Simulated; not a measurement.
The structure in question:

```
Cu
1.0
     2.41393    0.00000    0.00000
    -1.20696    2.09052    0.00000
     0.00000    0.00000    3.94192
Cu
2
Direct
  0.33333 0.66667 0.25000
  0.66667 0.33333 0.75000
```

Q: What would you see if this were drawn?

A: The element is copper. The lattice is primitive hexagonal and the space group P6_3/mmc (No. 194). Type of structure: hexagonal close-packed (Mg type). The cell holds two atoms. Cu is linked to twelve Cu in an anticuboctahedral arrangement at 2.41 Å. The bonds build a three-dimensional framework.

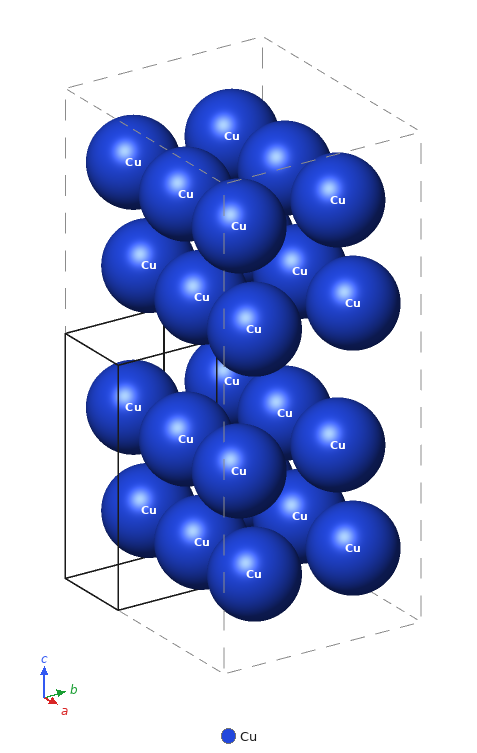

The structure above is drawn in spheres-only style and viewed slightly off an axis. The drawing covers 3×2×2 cells, and the solid lines enclose one conventional unit cell. Colours: copper blue.

Provenance: a structure listed in the Materials Project. The cell was then strained or its atoms displaced on purpose. The program was used for an electronic-structure calculation on it.

At this level of theory the cell isn't at rest (compressed, at 41 GPa), so its distances can differ from those at equilibrium, the more so the softer the solid.

Cost: the PBE single point behind this (2 atoms in its input) took 3.5 s of wall time on one thread of AMD EPYC 9R45 (Zen 5), with a peak memory of 0.49 GiB. Command: `dft run input.yaml --threads 1 --pin off --max-ram 2560MiB --backend cpu --events-out ev --progress --plain --runs-dir out`. The host was shared with other jobs. The program was a development build.
